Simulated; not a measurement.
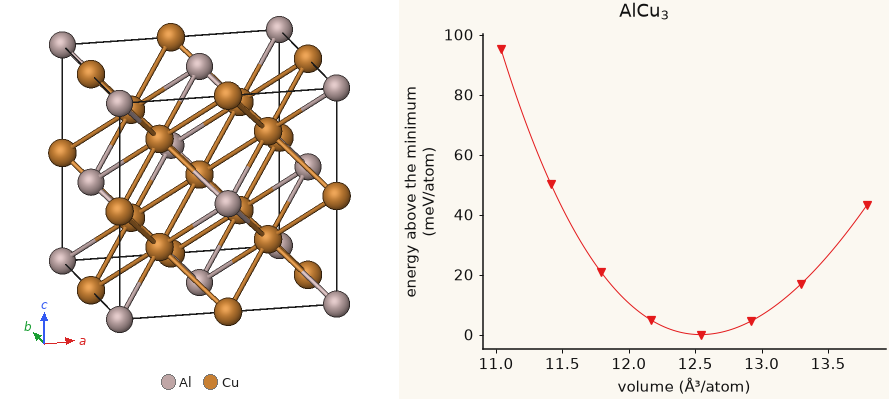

The figure shows the energy above the minimum against volume for AlCu₃, space group Fm-3m (No. 225). The conventional cell is drawn beside the plot.

Cell as given: a = 4.140 Å, b = 4.140 Å, c = 4.140 Å, α = 60.00°, β = 60.00°, γ = 60.00°; 4 atoms.

Method: third-order Birch-Murnaghan fit to density functional energies at scaled volumes of the given relaxed cell, shape and atoms relaxed at each volume (as far as symmetry leaves them free); energies count from the fitted minimum; plane waves with PAW datasets, Γ-centred k mesh. Level: PBE, no spin polarisation.

- wave cutoff: 420 eV
- k mesh: 12×12×12
- occupations: Gaussian
- smearing width: 0.1 eV

This calculation gives: equilibrium volume 12.54 Å³/atom and bulk modulus 133 GPa.

Now the level changes from PBE to r2SCAN. The second calculation uses wave cutoff 500.0 eV. What happens?

The equilibrium volume falls from 12.54 to 12.08 Å³/atom (−3.7 %) and the bulk modulus rises from 133 to 151 GPa (+14 %).

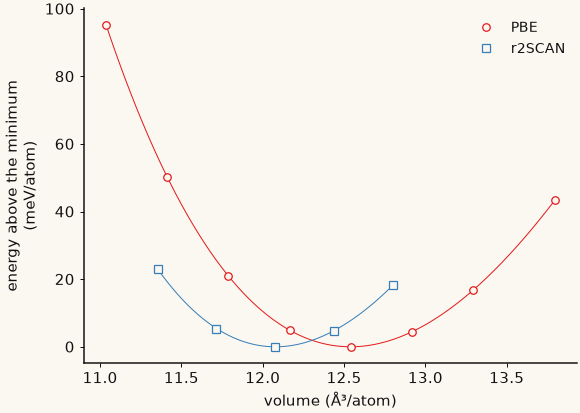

The two results together.

V0 and the bulk modulus come from third-order Birch–Murnaghan fits.

Cost: 13 of the runs behind this (inputs of 4 atoms) took 5.9 to 66 s of wall time each (median 8.3 s), on one thread of Intel Xeon 6975P-C (Granite Rapids) or Intel Xeon Platinum 8259CL (Skylake/Cascade Lake). The hosts were shared with other jobs. The program was a development build.
